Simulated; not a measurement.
## Run report: ZrRu, single-point calculation

- system: ZrRu (2 atoms in the cell)
- method: DFT PBE, scalar-relativistic, plane waves, PAW, no spin polarisation

The structure derives from an entry of the Crystallography Open Database. It belongs to a series of runs on one base structure; here: as before, with the keys of group limits set back to the reference's.

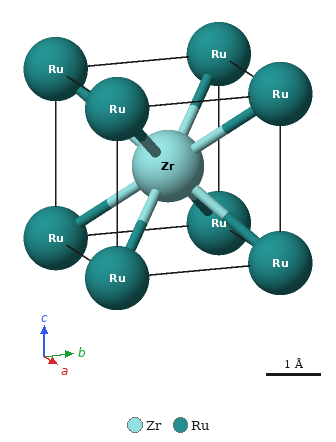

Fig. 1: The structure (ball-and-stick view of the cell of the calculation, seen slightly off an axis).

**The input**
```yaml
crystal:
  lattice:
    - [3.25, 0.0, 0.0]
    - [0.0, 3.25, 0.0]
    - [0.0, 0.0, 3.25]
  atoms:
    - { symbol: Zr, position: [0.5, 0.5, 0.5] }
    - { symbol: Ru, position: [0.0, 0.0, 0.0] }
basis:
  ecutrho_ratio: 8
kpoints:
  mp_grid: { grid: [4, 4, 4] }
hamiltonian:
  xc: pbe
scf:
  occupations: { method: tetrahedron_uncorrected }
  mixing: { algorithm: anderson, globalisation: backtrack }
  initial_density: { chi_scale: 0, normalization: atom }
  max_iter: 83
output:
  forces: true
  stress: true
  eigenvalues: true
```

Machine: 1 thread of an x86-64 CPU, shared host.

Launch command:
```bash
dft run input.yaml --threads 1 --pin off --max-ram 1331MiB --backend cpu --events-out ev --progress --plain --runs-dir out
```

**The program's output**
```
band count auto-derived: 19 (N_el = 28.0; filled up to band 14; 18 by the electrons, moments and atoms)
Engine: dft, x86_64-unknown-linux-gnu
Pseudopotentials: kind: paw
Pseudopotential: Zr, paw, valence charge 12, recommended cutoff 420 eV (normal), Zr.paw
Pseudopotential: Ru, paw, valence charge 16, recommended cutoff 420 eV (normal), Ru.paw
Functional definition: PBE
  parameter kappa = 0.804
  parameter beta = 0.06672455060314922
  exchange = pbe_x(kappa = kappa, mu = beta*pi^2/3)
  correlation = pbe_c(beta = beta)
Crystal: 2 atoms, lattice volume = 34.328 Å³
Basis set: ecut = 420 eV, 691 PW (Γ), exchange–correlation on 64×64×64 points (8 copies of the dense FFT grid, shifted against one another)
Bands: 19, of which v1, the nominal top of the filled ones, is band 14 counted from 1 (13 counted from 0)
Symmetry: 48 space group operations
Space group: Pm-3m (ITA 221), of the structure as read, at distance tolerance 3.3e-5 Å
k-points: 10 of 64
Non-local potential: Zr, projectors of the file, l = 0: 3, l = 1: 2, l = 2: 2, l = 3: 2
Non-local potential: Ru, projectors of the file, l = 0: 3, l = 1: 2, l = 2: 2, l = 3: 1
PAW form: soft (Blöchl's): semilocal exchange-correlation on the pseudo side does not see the compensation charge
PAW one-centre angular grid: Zr, 590 points (default); XC on 64 Gauss nodes
PAW one-centre angular grid: Ru, 590 points (default); XC on 64 Gauss nodes
Initial density: superposition of atomic densities (neutral atoms: chi_scale 0, normalization atom)
Initial wavefunctions: pseudopotential atomic-orbital guess
Functional: x = pbe(κ = 0.804, μ = 0.2195149727645171), c = pbe(β = 0.06672455060314922)
SCF iter   1: F=—  HF=-10064.593109 eV  |F-HF|=—  |Δ(HF+E_count)|=         —  Δρ=1.21e-1  dr2=6.20e0  ethr=3.10e-3  ⟨swp⟩=5.2  Hψ=781  notcnv=0
preconditioner: auto → none  [metal: no gap  n_scr=6 (ndim 8)  ℏωp=26.9 eV  f_vac=0.000  sad-step TF]
SCF iter   2: F=-10062.633464 eV  HF=-10063.724381 eV  |F-HF|=1.09e0  |Δ(HF+E_count)|=   8.69e-1  Δρ=4.88e-2  dr2=1.32e0  ethr=3.10e-3  ⟨swp⟩=2.2  Hψ=438  notcnv=0  defer=3  κ⁻¹=1.0e0(r=1)
SCF iter   3: F=-10063.382167 eV  HF=-10063.574168 eV  |F-HF|=1.92e-1  |Δ(HF+E_count)|=   1.50e-1  Δρ=2.70e-2  dr2=2.50e-1  ethr=1.41e-3  ⟨swp⟩=2.4  Hψ=378  notcnv=0  defer=3  κ⁻¹=1.1e-1(r=2)
SCF iter   4: F=-10063.543711 eV  HF=-10063.547975 eV  |F-HF|=4.26e-3  |Δ(HF+E_count)|=   2.62e-2  Δρ=7.76e-3  dr2=1.17e-2  ethr=2.68e-4  ⟨swp⟩=2.0  Hψ=345  notcnv=0  defer=3  κ⁻¹=1.1e-3(r=3)
SCF iter   5: F=-10063.547151 eV  HF=-10063.549439 eV  |F-HF|=2.29e-3  |Δ(HF+E_count)|=   1.46e-3  Δρ=2.13e-3  dr2=2.50e-3  ethr=1.26e-5  ⟨swp⟩=2.0  Hψ=382  notcnv=0  defer=3  κ⁻¹=1.9e-6(r=4)
SCF iter   6: F=-10063.548906 eV  HF=-10063.549223 eV  |F-HF|=3.17e-4  |Δ(HF+E_count)|=   2.16e-4  Δρ=8.13e-4  dr2=3.70e-4  ethr=2.68e-6  ⟨swp⟩=2.0  Hψ=294  notcnv=0  defer=3  κ⁻¹=5.1e-7(r=5)
SCF iter   7: F=-10063.549189 eV  HF=-10063.549189 eV  |F-HF|=8.30e-8  |Δ(HF+E_count)|=   3.37e-5  Δρ=3.55e-5  dr2=1.08e-7  ethr=3.97e-7  ⟨swp⟩=2.2  Hψ=299  notcnv=0  defer=3  κ⁻¹=1.6e-8(r=6)
SCF iter   8: F=-10063.549189 eV  HF=-10063.549189 eV  |F-HF|=2.06e-7  |Δ(HF+E_count)|=   8.02e-8  Δρ=2.01e-5  dr2=2.52e-7  ethr=1.07e-10  ⟨swp⟩=4.9  Hψ=701  notcnv=0  κ⁻¹=1.3e-10(r=7)
SCF iter   9: F=-10063.549189 eV  HF=-10063.549189 eV  |F-HF|=5.56e-8  |Δ(HF+E_count)|=   1.34e-8  Δρ=1.05e-5  dr2=6.83e-8  ethr=1.07e-10  ⟨swp⟩=2.4  Hψ=612  notcnv=0
SCF 1 converged in 9 iterations: F = -10063.549189 eV  dr2 = 6.83e-8
  greatest PAW one-centre occupation: 0.998 electrons in one spin orbital (limit 2), on the Ru atom at site 1 (counted from 0), in its partial waves of l = 0
```

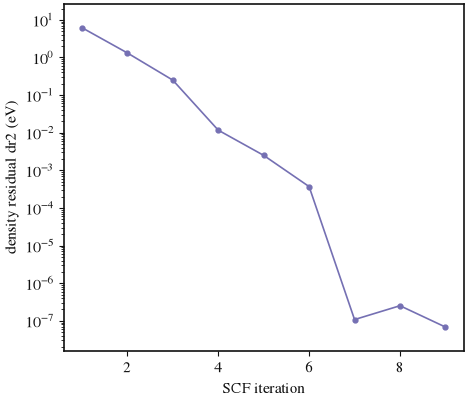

Fig. 2: Convergence of the self-consistent field: density residual dr2 against the SCF iteration. The residual comes down, with one marked jump up, by a factor of about 2.5, at step 8.

```
SCF converged after 9 iterations
Stability not checked: this state was not tested for a lower state beside it, because the mixer in use, unlike msr1, does not test its closes by its own steps (another_mixer; see scf.mixing.algorithm and scf.lower_state_search)
Free energy (F): -10063.549189 eV
Harris-Foulkes:  -10063.549189 eV  (|F-HF|=5.56e-8)
Internal energy: -10063.528749 eV  (E = F + TS)
E sigma→0 (E₀):  -10063.549189 eV
Entropy (-TS):   -0.020440 eV (-10.220 meV/atom)
Fermi energy:    18.852432 eV
--- Per-component energies (eV) ---
  E_band       = -162.101143
  E_kinetic    = 851.255793
  E_local      = -2043.568303  (includes V_loc(G=0)·N_el)
  E_nonlocal   = 422.983810
  E_hartree    = 671.025044
  E_xc         = -353.643170
  E_vxc        = -431.986391  (∫ρ·V_xc dr)
  E_paw        = -6415.165483  (= ΣΔE_a)
  E_vpaw       = -302.845455  (= ΣTr[D̂ρ^β])
  E_aug_tail   = 0.000036  (compensation charges beyond the density's cutoff)
  E_ewald      = -3196.416476
  E_smearing   = -0.020440  (= −TS)
  E_closure    = 0.000000  (closes the sum)
  Σ components = -10063.549189   (vs F -10063.549189, Δ=0.00e0)
--- Forces (eV/Å), atoms counted from 1 ---
  atom   1  Zr     0.00000000    -0.00000000     0.00000000
  atom   2  Ru    -0.00000000     0.00000000     0.00000000
  max |Σ_I F_I| component: 1.31e-29 eV/Å
--- Stress (GPa, compression-positive) ---
        6.049105      -0.000000       0.000000
        0.000000       6.049105       0.000000
        0.000000       0.000000       6.049105
  P = ⅓ Tr σ = 6.0491 GPa (60.491 kbar)
--- Band table (eV; the first three rows and the last of 10) ---
  k-point 0: bands = ["-53.6976", "-29.8222", "-23.6823", "-23.6823", "-23.6823", "-7.6632", "-7.6632", "-7.6632", "12.2276", "14.1133", "14.1133", "17.2834", "17.2834", "17.2834", "20.7561", "20.7561", "23.8501", "23.8501", "23.8501"]
  k-point 1: bands = ["-53.6950", "-29.8077", "-23.7117", "-23.6774", "-23.6774", "-7.9277", "-7.6550", "-7.6550", "13.4413", "14.7006", "14.9953", "17.2042", "17.2042", "17.5936", "19.5136", "21.0613", "21.5099", "21.5099", "23.1680"]
  k-point 2: bands = ["-53.6925", "-29.7932", "-23.7407", "-23.6725", "-23.6725", "-8.1806", "-7.6468", "-7.6468", "15.3893", "15.7215", "15.7381", "17.2132", "17.2132", "17.9191", "17.9760", "20.0992", "20.0992", "20.1416", "22.4425"]
  k-point 9: bands = ["-53.6829", "-29.7003", "-23.7456", "-23.7456", "-23.7456", "-8.0675", "-8.0675", "-8.0675", "16.2184", "16.2184", "16.2184", "17.0658", "17.0658", "17.0658", "18.9918", "18.9918", "24.2719", "24.2719", "25.5307"]
```

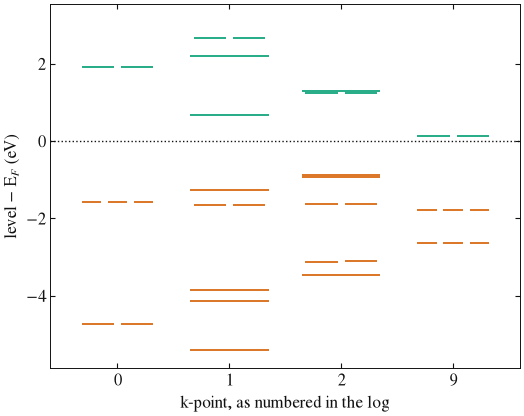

Fig. 3: Kohn–Sham levels near the Fermi level (dotted) at the few k-points that the log prints; levels within 0.02 eV of each other stand side by side. The system is metallic on the full mesh.

**Key numbers**

```tsv
quantity	value
outcome	converged
space group (tolerance 0.01 Å)	Pm-3m (221)
electrons treated	28
free energy	−10063.5492 eV
Fermi energy	18.852 eV
gap on the k-point mesh	none (metallic)
pressure	6.05 GPa
largest force (length of the vector)	under 0.001 eV/Å
wall time	2.4 s
peak memory	0.31 GiB
```

**Remarks**

The cell is under a pressure of 6.0 GPa at this level, so it is not at its equilibrium volume.
